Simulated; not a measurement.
A series of calculations on Li3Pb

**1. Vibrations**

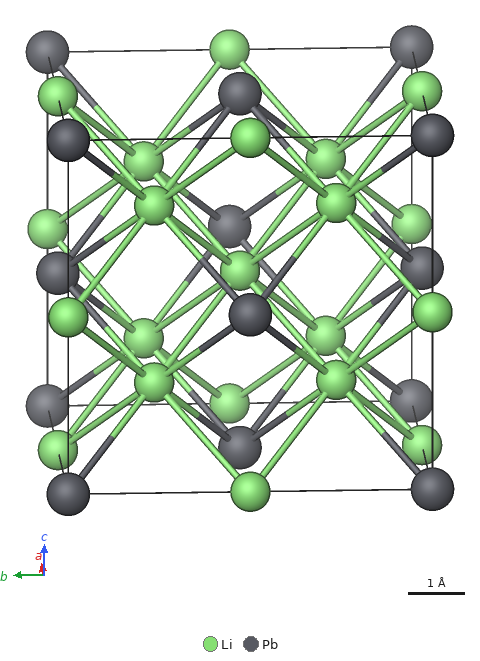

Normal modes of solid Li3Pb at 0.98 times its rest volume, space group Fm-3m (No. 225), at the zone centre. The picture is a ball-and-stick view of the conventional cell (4 times the calculation's cell), seen from a free direction. Lengths and directions refer to the drawn axes.

All numbers below come from an electronic-structure code, DFT PBEsol, scalar-relativistic, plane waves, PAW.

Input file:
```yaml
crystal:
  lattice:
    - [0.0, 3.2905094638, 3.2905094638]
    - [3.2905094638, 0.0, 3.2905094638]
    - [3.2905094638, 3.2905094638, 0.0]
  atoms:
    - { symbol: Li, position: [0.5, 0.5, 0.5] }
    - { symbol: Li, position: [0.25, 0.25, 0.25] }
    - { symbol: Li, position: [0.75, 0.75, 0.75] }
    - { symbol: Pb, position: [0.0, 0.0, 0.0] }
basis:
  ecutwfc: 420
kpoints:
  mp_grid: { grid: [12, 12, 12] }
hamiltonian:
  xc: pbesol
scf:
  occupations: { method: fermi_dirac, width: 0.15 }
output:
  eigenvalues: true
phonons:
  method: dfpt
  eigenvectors: true
```

Run as
```bash
dft run input.yaml --threads 1 --pin off --max-ram 3072MiB --backend cpu --events-out ev --progress --plain --runs-dir out
```

The frequencies depend somewhat on the k-mesh and the smearing.

Question: Which optical modes does it have, at what frequencies, and is it stable there?

Answer: The calculation's cell holds 4 atoms, so there are 9 optical modes, in 3 levels. The optical modes span 2T₁u + T₂g. No level is unstable.

```tsv
level	symmetry	frequency (cm⁻¹)	activity
1	T₁u	205	infrared-active
2	T₂g	310	Raman-active
3	T₁u	349	infrared-active
```

In this calculation the crystal has no gap, so free carriers would screen its infrared response.

The displacement patterns (one member of each degenerate set):

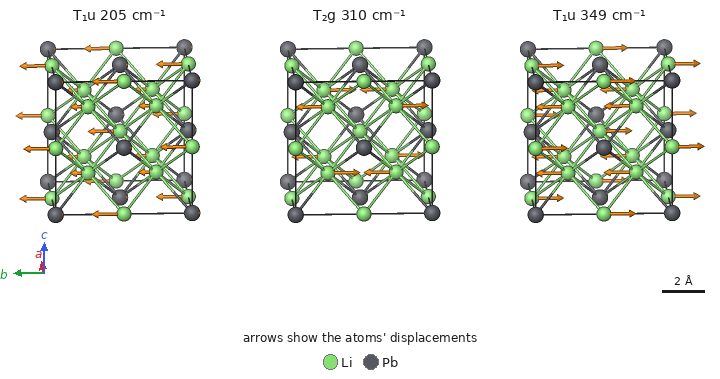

**2. Vibrations**

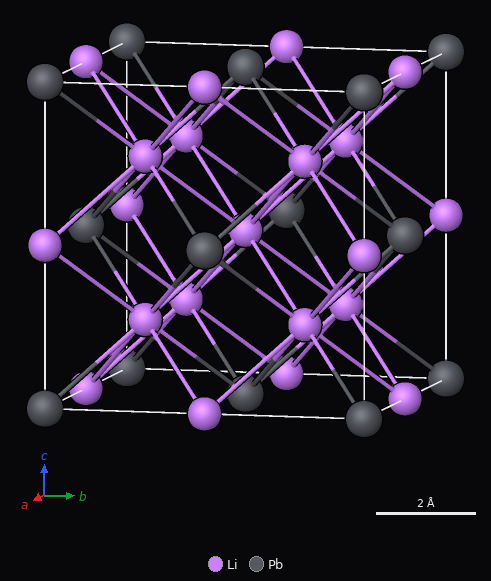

Normal modes of a crystal of Li3Pb at 1.02 times its rest volume, space group Fm-3m (No. 225), at the zone centre. A ball-and-stick model of the conventional cell (4 times the calculation's cell), seen slightly off an axis. Lengths and directions refer to the drawn axes.

Method: DFT PBEsol, scalar-relativistic, plane waves, PAW.

Input file:
```yaml
crystal:
  lattice:
    - [0.0, 3.3346826471, 3.3346826471]
    - [3.3346826471, 0.0, 3.3346826471]
    - [3.3346826471, 3.3346826471, 0.0]
  atoms:
    - { symbol: Li, position: [0.5, 0.5, 0.5] }
    - { symbol: Li, position: [0.25, 0.25, 0.25] }
    - { symbol: Li, position: [0.75, 0.75, 0.75] }
    - { symbol: Pb, position: [0.0, 0.0, 0.0] }
basis:
  ecutwfc: 420
kpoints:
  mp_grid: { grid: [12, 12, 12] }
hamiltonian:
  xc: pbesol
scf:
  occupations: { method: fermi_dirac, width: 0.15 }
output:
  eigenvalues: true
phonons:
  method: dfpt
  eigenvectors: true
```

Launched with:
```bash
dft run input.yaml --threads 1 --pin off --max-ram 3072MiB --backend cpu --events-out ev --progress --plain --runs-dir out
```

The frequencies depend somewhat on the k-mesh and the smearing.

> Which optical modes does it have, at what frequencies, and is it stable there?

The calculation's cell holds 4 atoms, so there are 9 optical modes, in 3 levels. The optical modes span 2T₁u + T₂g. No level is unstable.

```
level  symmetry  frequency (cm⁻¹)         activity
    1       T₁u               193  infrared-active
    2       T₂g               294     Raman-active
    3       T₁u               334  infrared-active
```

In this calculation the crystal has no gap, so free carriers would screen its infrared response.

The modes drawn as arrows (one member of each degenerate set):

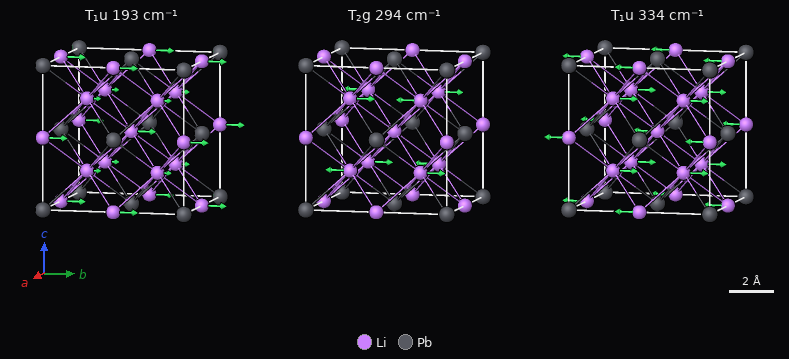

**3. Softest mode**

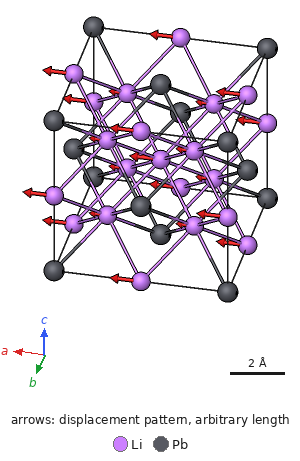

The lowest optical mode of a crystal of Li3Pb, space group Fm-3m (No. 225), at the zone centre. Displacements are drawn as red arrows; their common scale and sign are arbitrary. A ball-and-stick model of the conventional cell (4 times the calculation's cell), seen from a free direction. Lengths and directions refer to the drawn axes.

Theory: DFT PBEsol, scalar-relativistic, plane waves, PAW.

Input file:
```yaml
crystal:
  lattice:
    - [0.0, 3.3127433103, 3.3127433103]
    - [3.3127433103, 0.0, 3.3127433103]
    - [3.3127433103, 3.3127433103, 0.0]
  atoms:
    - { symbol: Li, position: [0.5, 0.5, 0.5] }
    - { symbol: Li, position: [0.25, 0.25, 0.25] }
    - { symbol: Li, position: [0.75, 0.75, 0.75] }
    - { symbol: Pb, position: [0.0, 0.0, 0.0] }
basis:
  ecutwfc: 420
kpoints:
  mp_grid: { grid: [12, 12, 12] }
hamiltonian:
  xc: pbesol
scf:
  occupations: { method: fermi_dirac, width: 0.15 }
output:
  eigenvalues: true
phonons:
  method: dfpt
  eigenvectors: true
```

Run as
```bash
dft run input.yaml --threads 1 --pin off --max-ram 3072MiB --backend cpu --events-out ev --progress --plain --runs-dir out
```

The frequencies depend somewhat on the k-mesh and the smearing.

Question: Is this crystal at a minimum with respect to the drawn distortion?

Answer: Yes: this softest mode has a real frequency, and so have all others here. That speaks for this wave vector alone: the rest of the zone isn't judged here. This is the T₁u mode (triply degenerate; one member of the set is drawn) at 198 cm⁻¹, the lowest optical level, infrared-active by symmetry. The Li (4b) and Li (8c) sublattices move against the Pb sublattice, along a; the kinetic energy is shared as Li 92 %, Pb 8 %. In this calculation the crystal has no gap, so free carriers would screen its infrared response.

Time and hardware: 3 timed runs behind this (PBEsol phonon) took 59 to 60 s of wall time each, on one thread of Arm Neoverse V2. The hosts were shared with other jobs. The program was a development build.
